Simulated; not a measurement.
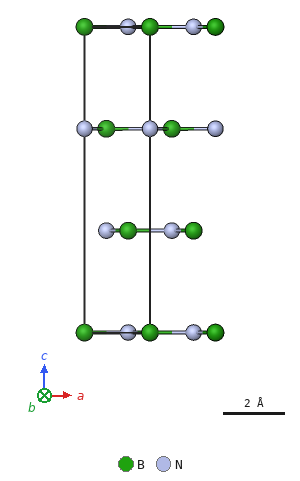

A scan of solid BN (R3m): the cell is strained in shear in the yz plane, with the atoms kept at their fractional coordinates. x, y and z are the Cartesian axes of the input. The picture shows the reference cell. A ball-and-stick model of the conventional cell (3 times the calculation's cell), repeated 2 × 2 × 1 with one cell outlined, seen along the b axis. Lengths and directions refer to the drawn axes.

Level of theory: DFT PBE+D3(BJ), scalar-relativistic, plane waves, PAW. Settings: plane-wave cutoff 420 eV; k-point mesh 12 × 12 × 12; occupations gaussian; smearing width 0.05 eV; no spin polarisation. Energies (free energies at the smearing named) are counted from the cell as listed in its source, which wasn't relaxed.

```
B N
1.0
     1.25112    0.72234    3.37293
    -1.25112    0.72234    3.37293
     0.00000   -1.44467    3.37293
B N
1 1
Direct
  0.99967 0.99967 0.99967
  0.33276 0.33276 0.33276
```

**Predict the energy profile (the strain: −0.100, −0.050, 0.000, 0.025, 0.075).**

| engineering shear strain | E − E(ref) (meV/atom) |
| --- | --- |
| −0.100 | 0.64 |
| −0.050 | 0.20 |
| 0.000 | 0.00 |
| 0.025 | 0.07 |
| 0.075 | 0.65 |

Of the computed points the lowest is at the strain 0.00, 0.00 meV/atom. The end points stand at 0.64 meV/atom (−0.10) and 0.65 meV/atom (0.075). The unrelaxed reference is under a pressure of 0.9 GPa. The distortion takes the space group from R3m to Cm. At the strain −0.10 the cell of the drawing goes a 2.502 → 2.505 Å, c 10.119 → 10.131 Å, β 90.0° → 85.0°.

The computed profile:

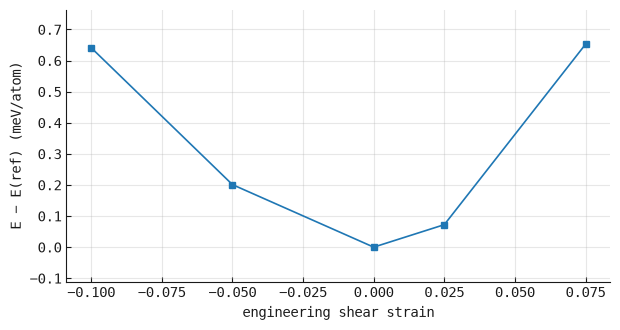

Cost: 5 of the runs behind this (PBE+D3(BJ) single point; inputs of 2 atoms) needed 2.6 to 6.1 s of wall time each (median 6 s), on one thread (processor not recorded). Launch command: `dft run input.yaml --threads 1 --pin off --max-ram 1228MiB --backend cpu --events-out ev --progress --plain --runs-dir out`. The program was a development build.
